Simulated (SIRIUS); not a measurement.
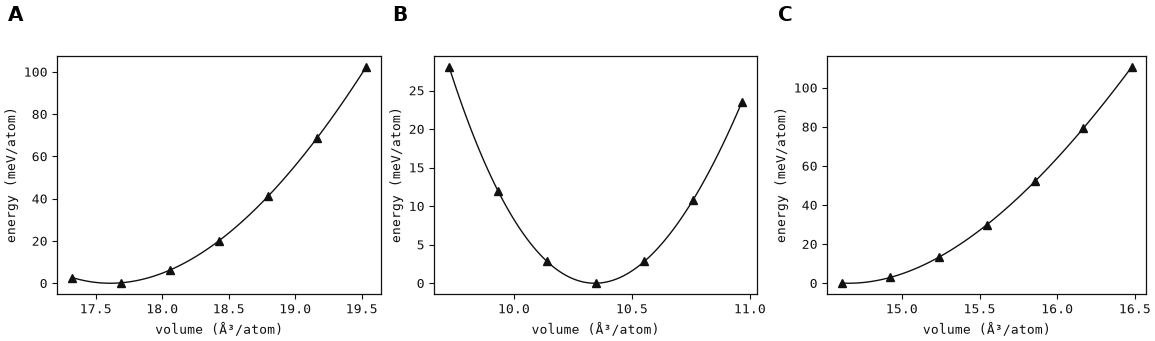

Each panel shows the energy against volume for one of these solids: Nb, Im-3m (No. 229); Pd, Im-3m (No. 229); SiC, F-43m (No. 216).

How it was computed, with SIRIUS 7.10.0: plane-wave DFT, no spin polarisation; energies at scaled volumes of the given cell, shape and fractions fixed, counted from the fit's minimum, third-order Birch-Murnaghan fit. Level: PBEsol.

Match the panels to the solids.

Answer. A is Nb (energy from 0 meV/atom to 102 meV/atom, V0 17.61 Å³/atom, B0 181 GPa); B is SiC (energy from 0.00 meV/atom to 28.03 meV/atom, V0 10.34 Å³/atom, B0 221 GPa); C is Pd (energy from 0 meV/atom to 111 meV/atom, V0 14.66 Å³/atom, B0 202 GPa).

For Pd, limits of the calculation: the fit and the printed pressures may not fully agree, or the minimum may lie near the end of the range.

Cost: 3 timed runs behind this (PBEsol equation of state) took 2.3 to 2.6 min of wall time each, on one thread of Arm Neoverse V1 or Arm Neoverse V2. The hosts were shared with other jobs, which can slow a run.
